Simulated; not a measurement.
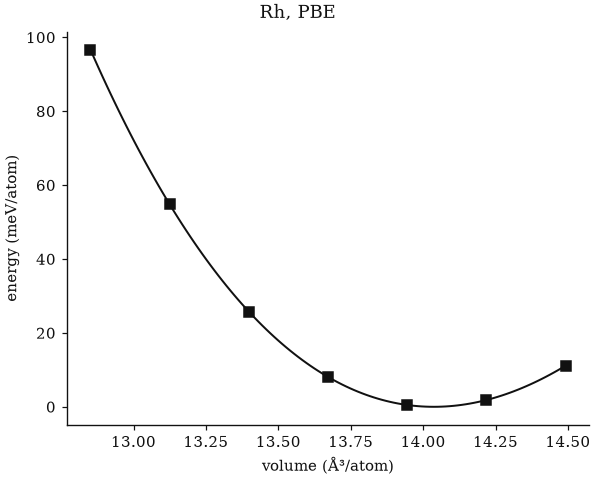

The plot gives the computed energy against volume for Rh, space group Fm-3m (No. 225).

Starting cell:
```
CELL_PARAMETERS angstrom
0.00000 1.89785 1.89785
1.89785 0.00000 1.89785
1.89785 1.89785 0.00000
ATOMIC_POSITIONS crystal
Rh 0.00000 0.00000 0.00000
```

Method: plane-wave DFT, no spin polarisation; energies at scaled volumes of the given cell, shape and fractions fixed, counted from the fit's minimum, third-order Birch-Murnaghan fit. Level: PBE.

- k mesh: 12×12×12
- occupations: Fermi–Dirac
- smearing width: 0.05 eV
- potentials: built-in PAW
- wave cutoff: 420 eV
- density cutoff: 1680 eV

From this curve and the settings, what does the calculation give for the pressure at the same points?

The pressure falls from 28.58 GPa at volume 12.85 Å³/atom to −7.57 GPa at 14.49 Å³/atom, and changes sign near 14.04 Å³/atom.

```tsv
volume (Å³/atom)	pressure (GPa)
12.85	28.58
13.12	20.62
13.40	13.55
13.67	7.28
13.94	1.72
14.22	-3.21
14.49	-7.57
```

The PBE equation of state behind this needed 4.7 s of wall time on 2 threads of AMD EPYC 7R43 (Zen 3). The host was shared with other jobs. The program was a development build.
